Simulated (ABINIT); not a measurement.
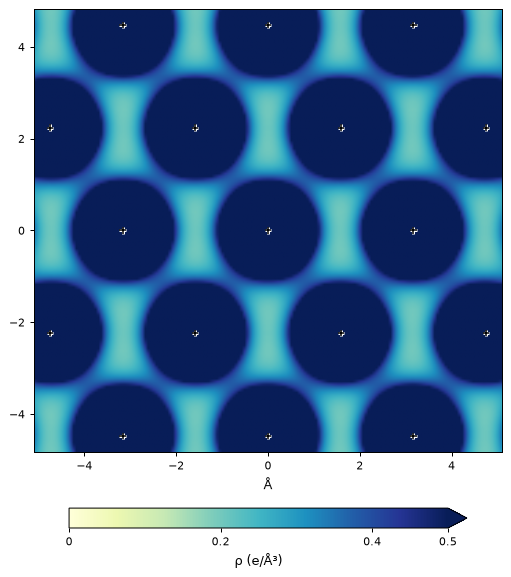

The valence electron density on a plane through atoms (crosses mark nuclei in the plane).

Computed with ABINIT 10.8.3, Kohn-Sham DFT of a periodic cell, PBE, JTH PAW PBE v2.0.

Candidates:
A. Pt, a = 3.17 Å, b = 3.17 Å, c = 3.17 Å, α = 90.00°, β = 90.00°, γ = 90.00°. Space group Im-3m; a cell that goes back to a database of computed crystals (as listed there, or changed since), not necessarily the ambient phase.
B. GaAs, a = 4.00 Å, b = 4.00 Å, c = 5.71 Å, α = 90.00°, β = 90.00°, γ = 90.00°. Space group I-4m2; computed pressure about 2 GPa in this cell.
C. PbSe, a = 4.16 Å, b = 4.16 Å, c = 6.12 Å, α = 90.00°, β = 90.00°, γ = 90.00°. Space group I4/mmm; computed pressure about 8 GPa in this cell.

Q: Which candidate gave the map?

A: Candidate A: Pt on the (101̄) plane of the conventional cell, which holds Pt. Pt–Pt (2.74 Å): ρ is about 0.38 e/Å³ halfway.

Cost: 3 timed runs behind this (PBE single point) took 15 to 61 s of wall time each, on one thread of Arm Neoverse V1 or Arm Neoverse V2. Launch command: `abinit run.abi > log 2>&1`. The hosts were shared with other jobs, which can slow a run.
